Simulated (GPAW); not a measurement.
# Cu3Pd (Pm-3m) in GPAW: equation of state with LDA

Aim: the equation of state of Cu3Pd with LDA.

Program: GPAW 26.7.0. These are calculated values, not measurements. Logs are shortened: lines on timing, memory, paths and dates and some standing lists are left out, and cuts for length are marked. The log counts tension as positive stress, the text compression.

## Step 1: The crystal as given

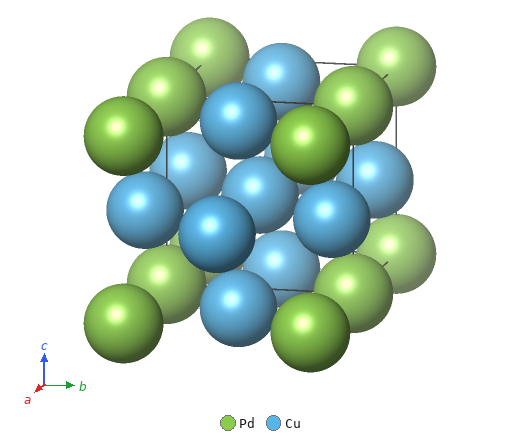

The structure, seen slightly off an axis (palladium green, copper blue).

## Step 2: Equation of state, LDA

Contents of run.py:

```python
from ase import Atoms
from ase.eos import EquationOfState
from ase.io import Trajectory
from ase.units import GPa
from gpaw import GPAW, PW

atoms = Atoms(['Pd', 'Cu', 'Cu', 'Cu'],
              cell=[[3.69, 0.0, 0.0],
                    [0.0, 3.69, 0.0],
                    [0.0, 0.0, 3.69]],
              scaled_positions=[[0.0, 0.0, 0.0],
                                [0.5, 0.5, 0.0],
                                [0.5, 0.0, 0.5],
                                [0.0, 0.5, 0.5]],
              pbc=True)

traj = Trajectory('eos.traj', 'w')
volumes, energies = [], []
for x in [0.94, 0.96, 0.98, 1.0, 1.02, 1.04, 1.06]:
    a = atoms.copy()
    a.set_cell(atoms.cell * x**(1 / 3), scale_atoms=True)
    calc = GPAW(mode=PW(600),
                xc='LDA',
                kpts={'size': (7, 7, 7), 'gamma': True},
                occupations={'name': 'fermi-dirac', 'width': 0.05},
                nbands=45,
                convergence={'density': 1e-05, 'energy': 1e-05},
                maxiter=150,
                txt=f'eos-{x:.2f}.txt')
    a.calc = calc
    energies.append(a.get_potential_energy(force_consistent=True))
    volumes.append(a.get_volume())
    p = -a.get_stress()[:3].mean() / GPa
    calc.write(f'eos-{x:.2f}.gpw')
    traj.write(a)
    print(f'{x:.2f} {volumes[-1]:10.4f} A^3 {energies[-1]:14.6f} eV {p:9.3f} GPa', flush=True)

v0, e0, B = EquationOfState(volumes, energies, eos='birchmurnaghan').fit()
print(f'V0 = {v0:.4f} A^3, E0 = {e0:.6f} eV, B0 = {B / GPa:.2f} GPa')
```

Potentials or basis: the program's PAW data sets (release 1.2.1) made for this functional, pw.

Command:

```
OMP_NUM_THREADS=1 python run.py
```

What it wrote:

```text
__  _  _
 | _ |_)|_||  |
 |__||  | ||/\| - 26.7.0

Input parameters:
  mode=PW(ecut=600.0),
  convergence={'density': 1e-05, 'energy': 1e-05},
  kpts=MonkhorstPack(size=(7, 7, 7), gamma=True),
  maxiter=150,
  nbands=45,
  occupations=Occupations(name='fermi-dirac', width=0.05),
  xc=XC(name='LDA')

Diagonalizing LCAO Hamiltonian
Converting LCAO to pw mode
   .--------.
  /|        |
 * |        |
 |Cu        |
 | .--Cu----.
 |/    Cu  /
 Pd-------*

Atoms  # Å, Bohr magnetons
|   | symbol |        x |        y |        z |    initial magnetic moments |
|---|--------|----------|----------|----------|-----------------------------|
| 0 |     Pd | 0.000000 | 0.000000 | 0.000000 | ( 0.0000,  0.0000,  0.0000) |
| 1 |     Cu | 1.807336 | 1.807336 | 0.000000 | ( 0.0000,  0.0000,  0.0000) |
| 2 |     Cu | 1.807336 | 0.000000 | 1.807336 | ( 0.0000,  0.0000,  0.0000) |
| 3 |     Cu | 0.000000 | 1.807336 | 1.807336 | ( 0.0000,  0.0000,  0.0000) |

Unit cell  # Å
| periodic |        x |        y |        z |  lengths |    angles |
|----------|----------|----------|----------|----------|-----------|
|      yes | 3.614673 | 0.000000 | 0.000000 | 3.614673 | 90.000000 |
|      yes | 0.000000 | 3.614673 | 0.000000 | 3.614673 | 90.000000 |
|      yes | 0.000000 | 0.000000 | 3.614673 | 3.614673 | 90.000000 |

Number of symmetries: 48
Symmetry operations  # r_c * U_cc + t_c -> r_c
|    | kind |            matrix            |
|----|------|------------------------------|
|  0 |  E   |  1, 0, 0,  0, 1, 0,  0, 0, 1 |
|  1 |  σ   |  1, 0, 0,  0, 1, 0,  0, 0,-1 |
|  2 |  σ   |  1, 0, 0,  0, 0, 1,  0, 1, 0 |
|  3 |  C4  |  1, 0, 0,  0, 0, 1,  0,-1, 0 |
|  4 |  C4  |  1, 0, 0,  0, 0,-1,  0, 1, 0 |
|  5 |  σ   |  1, 0, 0,  0, 0,-1,  0,-1, 0 |
|  6 |  σ   |  1, 0, 0,  0,-1, 0,  0, 0, 1 |
|  7 |  C2  |  1, 0, 0,  0,-1, 0,  0, 0,-1 |
|  8 |  σ   |  0, 1, 0,  1, 0, 0,  0, 0, 1 |
|  9 |  C2  |  0, 1, 0,  1, 0, 0,  0, 0,-1 |
| 10 |  C3  |  0, 1, 0,  0, 0, 1,  1, 0, 0 |
| 11 |  S6  |  0, 1, 0,  0, 0, 1, -1, 0, 0 |
| 12 |  S6  |  0, 1, 0,  0, 0,-1,  1, 0, 0 |
| 13 |  C3  |  0, 1, 0,  0, 0,-1, -1, 0, 0 |
| 14 |  C4  |  0, 1, 0, -1, 0, 0,  0, 0, 1 |
| 15 |  S4  |  0, 1, 0, -1, 0, 0,  0, 0,-1 |
| 16 |  C3  |  0, 0, 1,  1, 0, 0,  0, 1, 0 |
| 17 |  S6  |  0, 0, 1,  1, 0, 0,  0,-1, 0 |
| 18 |  σ   |  0, 0, 1,  0, 1, 0,  1, 0, 0 |
| 19 |  C4  |  0, 0, 1,  0, 1, 0, -1, 0, 0 |
| 20 |  C2  |  0, 0, 1,  0,-1, 0,  1, 0, 0 |
| 21 |  S4  |  0, 0, 1,  0,-1, 0, -1, 0, 0 |
| 22 |  S6  |  0, 0, 1, -1, 0, 0,  0, 1, 0 |
| 23 |  C3  |  0, 0, 1, -1, 0, 0,  0,-1, 0 |
| 24 |  S6  |  0, 0,-1,  1, 0, 0,  0, 1, 0 |
| 25 |  C3  |  0, 0,-1,  1, 0, 0,  0,-1, 0 |
| 26 |  C4  |  0, 0,-1,  0, 1, 0,  1, 0, 0 |
| 27 |  σ   |  0, 0,-1,  0, 1, 0, -1, 0, 0 |
| 28 |  S4  |  0, 0,-1,  0,-1, 0,  1, 0, 0 |
| 29 |  C2  |  0, 0,-1,  0,-1, 0, -1, 0, 0 |
| 30 |  C3  |  0, 0,-1, -1, 0, 0,  0, 1, 0 |
| 31 |  S6  |  0, 0,-1, -1, 0, 0,  0,-1, 0 |
| 32 |  C4  |  0,-1, 0,  1, 0, 0,  0, 0, 1 |
| 33 |  S4  |  0,-1, 0,  1, 0, 0,  0, 0,-1 |
| 34 |  S6  |  0,-1, 0,  0, 0, 1,  1, 0, 0 |
| 35 |  C3  |  0,-1, 0,  0, 0, 1, -1, 0, 0 |
| 36 |  C3  |  0,-1, 0,  0, 0,-1,  1, 0, 0 |
| 37 |  S6  |  0,-1, 0,  0, 0,-1, -1, 0, 0 |
| 38 |  σ   |  0,-1, 0, -1, 0, 0,  0, 0, 1 |
| 39 |  C2  |  0,-1, 0, -1, 0, 0,  0, 0,-1 |
[... 62 lines left out ...]
    compensation charges:
      type: gauss
      rc: 0.38  # [Å]
      lmax: 2
    cutoffs:
      filter: 2.38  # [Å]
      core: 2.28  # [Å]
    projectors
    | kind |    occ | energy [eV] | rcut [Å] |
    |------|--------|-------------|----------|
    |   5s |  0.000 |      -3.604 |    1.228 |
    |   4p |  6.000 |     -51.371 |    1.360 |
    |   5p |  0.000 |      -0.356 |    1.360 |
    |   4d | 10.000 |      -4.308 |    1.228 |
    |    s |        |      23.607 |    1.228 |
    |    d |        |      22.904 |    1.228 |

    Using partial waves for Pd as LCAO basis

  Cu:
    name:    Copper
    Z:       29.0
    valence: 11
    core:    18
    charge:  0.0  # [|e|]
    compensation charges:
      type: gauss
      rc: 0.33  # [Å]
      lmax: 2
    cutoffs:
      filter: 2.06  # [Å]
      core: 2.43  # [Å]
    projectors
    | kind |    occ | energy [eV] | rcut [Å] |
    |------|--------|-------------|----------|
    |   4s |  1.000 |      -4.857 |    1.164 |
    |   4p |  0.000 |      -0.783 |    1.164 |
    |   3d | 10.000 |      -5.324 |    1.058 |
    |    s |        |      22.354 |    1.164 |
    |    p |        |      26.429 |    1.164 |
    |    d |        |      21.887 |    1.058 |

    Using partial waves for Cu as LCAO basis

Reference energy: -271951.369240  # eV

eigensolver:
  PPCG
  Converge bands: occupied
  niter=2

density mixing:
  MSR1-Mixer
  Pratt-step length: 0.05
  Maximum mixing coefficient: 0.75
  Old densities: 10
  SVD Regularization: 0.005
  Good broyden scale: 1.0
  Trust region scale: 1.0
  Backstep threshold: 4.0
  History deletion threshold: 6.0
  Fourier metric: weight=20.0, sigma=0.015

occupation numbers:
  Fermi-Dirac:
    width: 0.0500  # eV

poisson solver:
  ecut: 4800.0  # eV

xc functional:
  name: None

convergence criteria:
- Maximum integral of absolute [dens]ity change: 1e-05 electrons / valence electron
- Maximum [total energy] change in last 3 cyles: 1e-05 eV / valence electron
- Maximum integral of absolute [eigenst]ate change: 4e-08 eV^2 / valence electron
maximum number of iterations: 150

SCF iterations
|iter     | |      energy | eigst |  dens |
|---------|-|-------------|-------|-------|
|iter:   1| |  -23.820843 | +0.40 |       |
|iter:   2| |  -22.666640 | -1.67 | -0.93 |
|iter:   3| |  -23.930828 | -0.65 | -0.98 |
|iter:   4| |  -19.921323 | -1.36 | -1.11 |
|iter:   5| |  -19.649791 | -2.21 | -1.62 |
|iter:   6| |  -19.610981 | -3.60 | -2.09 |
|iter:   7| |  -19.599751 | -4.08 | -2.39 |
|iter:   8| |  -19.599267 | -5.07 | -2.94 |
|iter:   9| |  -19.599266c| -6.02 | -3.71 |
|iter:  10| |  -19.599264c| -7.33 | -4.31 |
|iter:  11| |  -19.599267c| -7.70c| -4.46 |
|iter:  12| |  -19.599267c| -8.28c| -5.49c|

Converged in 12 steps
Energy contributions relative to reference atoms: (reference = -271951.369240)

Energy contributions:
  Kinetic:         -27.394652
  Coulomb:          17.306656
  Zero:             -0.161987
  External:          0.000000
  Xc:               -9.343348
  Entropy:          -0.011871
  Spinorbit:         0.000000
  ----------------------------
  Free energy:     -19.605202
  Extrapolated:    -19.599267

dipole moment: (-18.746827, -18.746827, -18.746827)  # |e|*Ang

Fermi level: 8.800
Eigenvalues  # (at kpt = [0.000, 0.000, 0.000])
| band index |      eig [eV] | occ [0-2] |
|------------|---------------|-----------|
|          0 |       -41.183 |     2.000 |
|        ... |               |           |
|         16 |         7.509 |     2.000 |
|         17 |         7.509 |     2.000 |
|         18 |         7.509 |     2.000 |
|         19 |         7.929 |     2.000 |
|         20 |         7.929 |     2.000 |
|         21 |         8.406 |     1.999 |
[... 8 lines left out ...]
|         30 |        21.261 |     0.000 |
|         31 |        21.261 |     0.000 |
|        ... |               |           |
|         44 |        34.853 |     0.000 |

No gap
No difference between direct/indirect transitions

Stress tensor  # eV/Ang^3
|         x |         y |         z |
|-----------|-----------|-----------|
| -0.004856 | -0.000000 |  0.000000 |
| -0.000000 | -0.004856 |  0.000000 |
|  0.000000 |  0.000000 | -0.004856 |

# Writing to eos-0.94.gpw (mode='')
```

Wall time 3.6 min (1 thread of Arm Neoverse V2, shared host); peak memory 0.34 GiB.

Results:

```
Equilibrium volume                      : 11.87 Å³/atom
Bulk modulus                            : 195 GPa
Pressure derivative of the bulk modulus : 5.2
```

Energy against volume, from the lowest point:
```csv
volume (Å³/atom),energy (meV/atom)
11.807,0.00
12.058,1.64
12.310,9.15
12.561,21.82
12.812,39.02
13.063,60.16
13.315,84.77
```

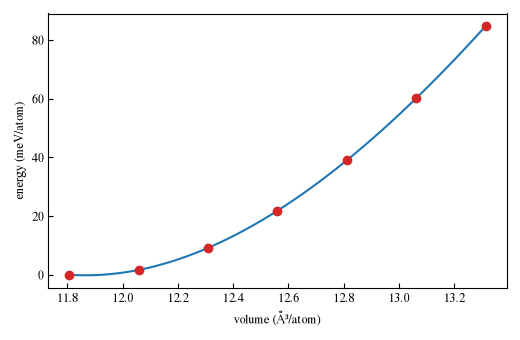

The points and the Birch-Murnaghan fit.

LDA usually gives volumes a few per cent too small. Zero-point motion and thermal expansion aren't in these numbers.
